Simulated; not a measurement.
## LaSi3Ru: an electron-density study

Space group I4mm. The cell comes from a database of computed structures, not from a measurement.

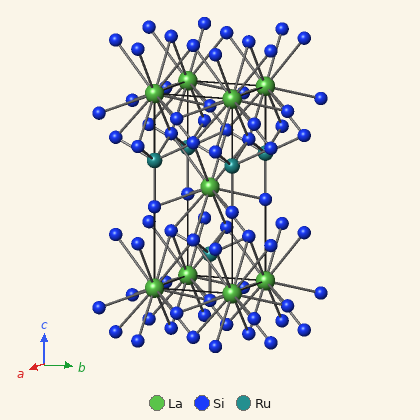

The conventional cell.

```cif
data_structure
_symmetry_space_group_name_H-M 'P 1'
_symmetry_Int_Tables_number 1
_cell_length_a 4.2655
_cell_length_b 4.2655
_cell_length_c 9.9645
_cell_angle_alpha 90.000
_cell_angle_beta 90.000
_cell_angle_gamma 90.000
_cell_volume 181.29
loop_
_atom_site_label
_atom_site_type_symbol
_atom_site_fract_x
_atom_site_fract_y
_atom_site_fract_z
_atom_site_occupancy
La1 La 0.50000 0.50000 0.49929 1
La2 La 0.00000 0.00000 0.99929 1
Si1 Si 0.00000 0.00000 0.41773 1
Si2 Si 0.50000 0.50000 0.91773 1
Si3 Si 0.50000 0.00000 0.26066 1
Si4 Si 0.00000 0.50000 0.76066 1
Si5 Si 0.00000 0.50000 0.26066 1
Si6 Si 0.50000 0.00000 0.76066 1
Ru1 Ru 0.50000 0.50000 0.15565 1
Ru2 Ru 0.00000 0.00000 0.65565 1
```

These are results of DFT PBE, scalar-relativistic, plane waves, PAW, not measurements.

Core electrons are frozen (PAW), so the maps are meaningful between the atoms, not at the nuclei.

### 1. Bonding charge

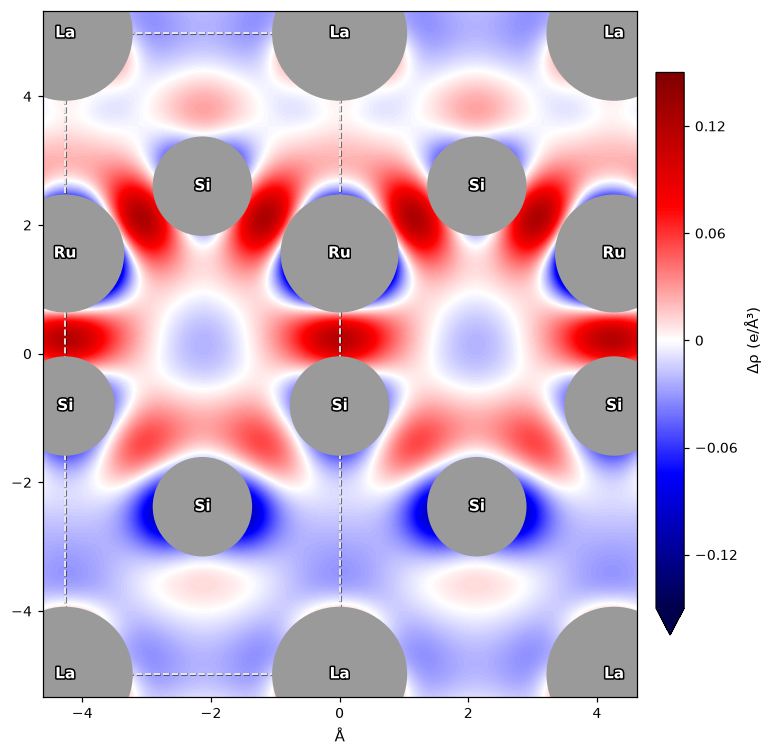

Deformation density (self-consistent density less superposed neutral spherical atoms): a map on the (100) plane of the conventional cell, with grey discs over the atomic cores. Cores are masked to 1.0 Å (La), 0.8 Å (Si) and 0.9 Å (Ru).

Describe the bonding charge.

Ru–Si (2.37 Å): Δρ is +0.11 e/Å³ at the midpoint, with a peak of 0.12 e/Å³ 1.0 Å from Si: bond charge of a polar bond.
Si–Si (2.65 Å): Δρ is +0.05 e/Å³ at the midpoint.
La–Si (3.12 Å): Δρ is about zero at the midpoint, so little or no bond charge builds up halfway.
La–Ru (3.39 Å): Δρ is +0.018 e/Å³ at the midpoint.
Over the whole cell, outside the masked cores, the largest gain, 0.12 e/Å³, lies 1.1 Å from a silicon nucleus and 1.3 Å from a ruthenium one, and the largest loss lies at the edge of the masked core of Si.
The rearranged charge, half the integral of |Δρ|, is about 0.21 e an atom.
Bader charges: La +1.44, Si −0.38 to +0.10 and Ru −1.26 e. Among metals such charges hang on how the charge between the atoms is shared out.

### 2. One group of states

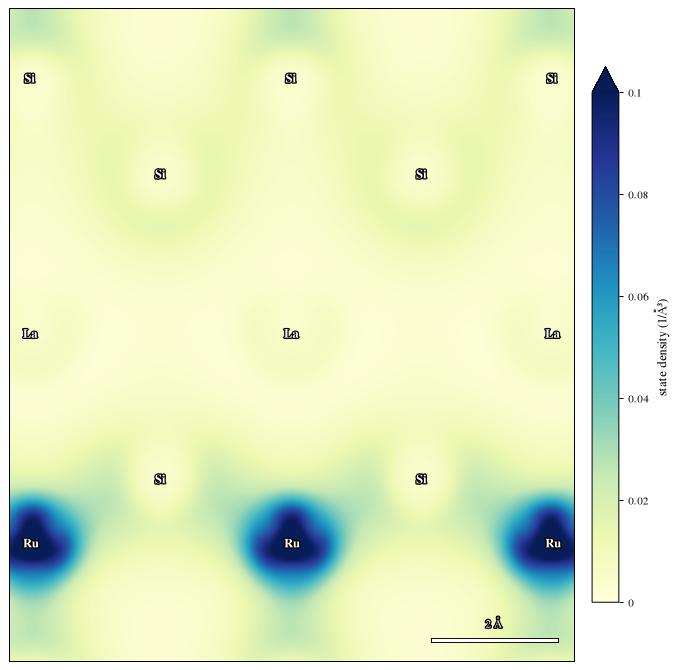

Density of the Kohn–Sham states from −5.3 to −3.5 eV about the Fermi level (the lower third of the occupied valence band), scaled to one electron a cell: a map on the (010) plane of the conventional cell.

Which atoms and orbitals make up these states?

Projected on a minimal set of atomic orbitals (Löwdin), they are Si 3p (50 %) and Ru 4d (35 %). In space (atomic cells sized by Bader volumes) the density divides as Si about 55 %, Ru about 35 % and La about 10 %.

### 3. Change of volume

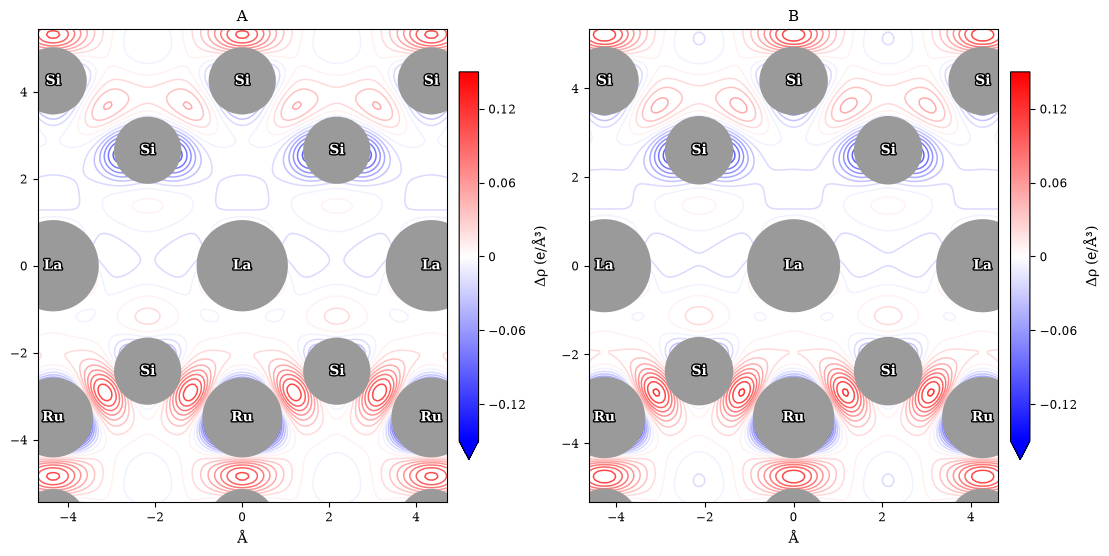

LaSi3Ru: deformation density on the (100) plane of the conventional cell at two volumes, with the same fractional coordinates and one colour scale. Grey discs cover the cores. Panel A has 106 % of the volume of panel B.

How do bonds, bonding charge and pressure respond to this change of volume?

From B to A, Ru–Si goes from 2.37 to 2.42 Å, and Δρ at its midpoint from +0.11 to +0.1 e/Å³. From B to A, Si–Si goes from 2.65 to 2.70 Å, and Δρ at its midpoint from +0.05 to +0.04 e/Å³. From B to A, La–Si goes from 3.12 to 3.18 Å, and Δρ at its midpoint stays at about zero. The pressure is 0.9 GPa in B and −5.8 GPa in A. The rearranged charge is 0.21 e an atom in B and 0.21 e in A.

### 4. Putting it together

The two pressures give a mean stiffness −ΔP/Δln V of about 114 GPa over this range, with the atoms held at their fractional positions.

Run times: 70 s (base cell), 24 s (state densities) and 67 s (scaled cell), on 2 threads of Arm Neoverse N1, with other jobs on the host.
